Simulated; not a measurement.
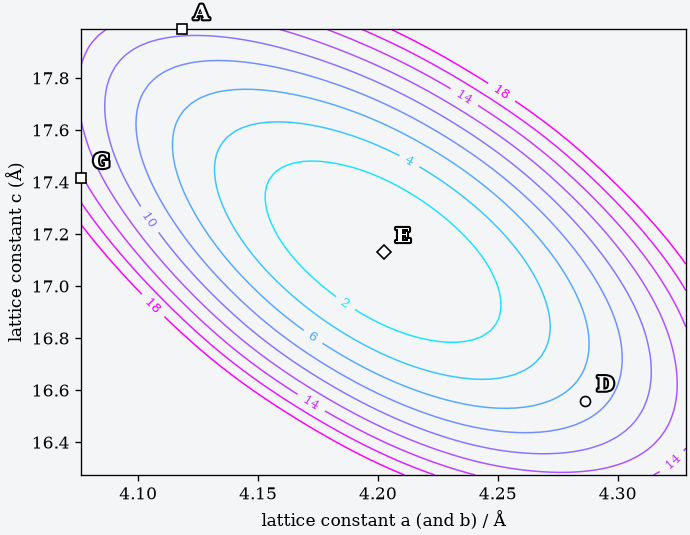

Ge2Sb2Te5 (P-3m1, No. 164; 9 atoms in the cell). The energy is mapped over the lattice constants a and c of the conventional cell. The first coordinate is: lattice constant a (and b); the second: lattice constant c. Nothing is relaxed (fractional coordinates fixed). The scan uses a 7 × 7 grid. Points are written as (first, second). Energies are in meV/atom, from the lowest grid point. 17 points of the grid have a gap on the k-mesh. The calculation used an electronic-structure code, DFT PBEsol, scalar-relativistic, plane waves, PAW. Settings: cutoff 420 eV, k-mesh 9×9×2 in the order of the run's cell vectors, gaussian smearing 0.03 eV, no spin polarisation.

The picture shows contour lines labelled in meV/atom (none above 18), lettered points. Between grid points the surface is interpolated.

Is G the lowest point of the computed grid?

Answer. No. G lies 14.2 meV/atom above the lowest grid point, which is at (4.202 Å, 17.130 Å).

Rank the lettered points by energy, lowest first.

Answer. E (0.0 meV/atom), D (7.0 meV/atom), A (10.6 meV/atom), G (14.2 meV/atom).

PAW datasets: the set soft_1.

Run time: the run behind this (9 atoms in its input) took 26 min on 2 threads of Arm Neoverse N1. Command: `dft run input.yaml --threads 2 --pin off --max-ram 4096MiB --backend cpu --events-out ev --progress --plain --runs-dir out`. The host was shared, and the program was a development build.
